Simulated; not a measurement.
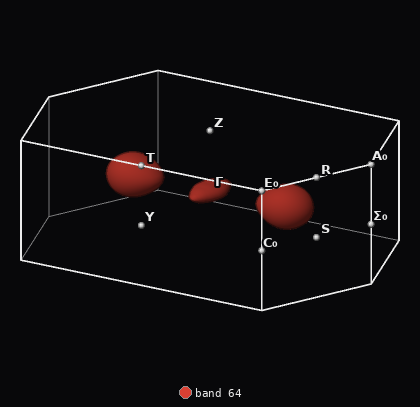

Constant-energy surfaces of Ta$_{3}$N$_{5}$ (Cmcm), 0.10 eV below the valence-band maximum (one colour a band).

These are results of DFT PBE, scalar-relativistic, plane waves, PAW; levels and slopes on a dense k mesh at the converged density, not measurements. No spin polarisation. Mesh 24×24×8, interpolated with the band slopes. Unrelaxed database geometry (residual pressure 5 GPa).

Masses come from a second pass at points close to the extrema; at the energies drawn a band may no longer be parabolic.

Where are the valleys, how many are there, and what are their masses?

Answer. Band 64 forms the valence edge. Within this energy: two equivalent maxima on the Σ₀–Γ line, principal masses 0.42, 0.56 and 0.72 mₑ; one maximum at Γ, 0.06 eV below the edge, principal masses 0.24, 0.60 and 2.02 mₑ. Further from the edge, not drawn: two equivalent maxima at S, 0.42 eV below the edge, principal masses 0.27, 1.17 and 2.26 mₑ.

Spin-orbit coupling, left out here, can change the gap, its kind, the place of the band edges and the masses, since the compound holds Ta.

The run behind this (16 atoms in its input) took 7.8 min (wall time) on 4 threads of Arm Neoverse N1, with a peak memory of 4.5 GiB. Launch command: `dft run input.yaml --threads 4 --pin off --max-ram 9216MiB --backend cpu --events-out ev --progress --plain --runs-dir out`. The host was shared with other jobs. The program was a development build.
